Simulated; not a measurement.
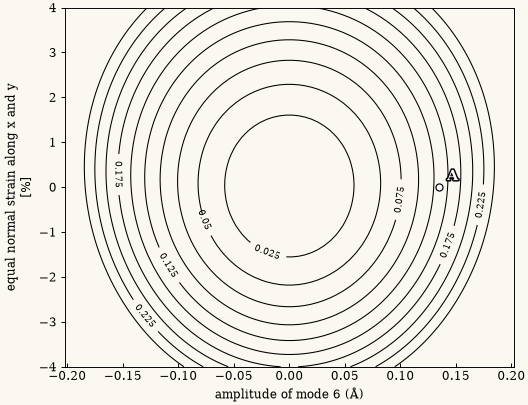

HfS2 (P-3m1, No. 164; 3 atoms in the cell). The energy is mapped over a normal mode and a strain (zone-centre modes of the 3-atom cell of this scan) (x along [1 0 0], y along [1 2 0], z along [0 0 1] of the conventional cell). The first coordinate is: amplitude of mode 6 (250 cm⁻¹), largest displacement in the unstrained cell; the second: equal normal strain along x and y. Nothing is relaxed (the pattern is fixed in fractional coordinates). The grid has 7 × 7 points; 28 points were computed and 21 follow by symmetry. Points are written as (first, second). Energies: eV per cell, counted from the lowest grid point. Method: DFT PBE, scalar-relativistic, plane waves, PAW. Settings: cutoff 420 eV, k-mesh 9×9×4 in the order of the run's cell vectors, gaussian smearing 0.05 eV, no spin polarisation.

In the figure: contour lines labelled in eV (none above 0.25), the point A. Between grid points the surface is interpolated.

Question: Which way does the force act at A, and how strong is it?

Answer: A, at (0.135 Å, 0.00 %), is not a stationary point. The computed force is 2 eV for each Å towards smaller values of the first coordinate and 0.0047 eV for each 1 % towards larger values of the second coordinate.

PAW datasets: the set soft_1.

The run behind this (3 atoms in its input) needed 14 min of wall time on one thread of Arm Neoverse N1. Command: `dft run input.yaml --threads 1 --pin off --max-ram 2048MiB --backend cpu --events-out ev --progress --plain --runs-dir out`. The host was shared with other jobs. The program was a development build.
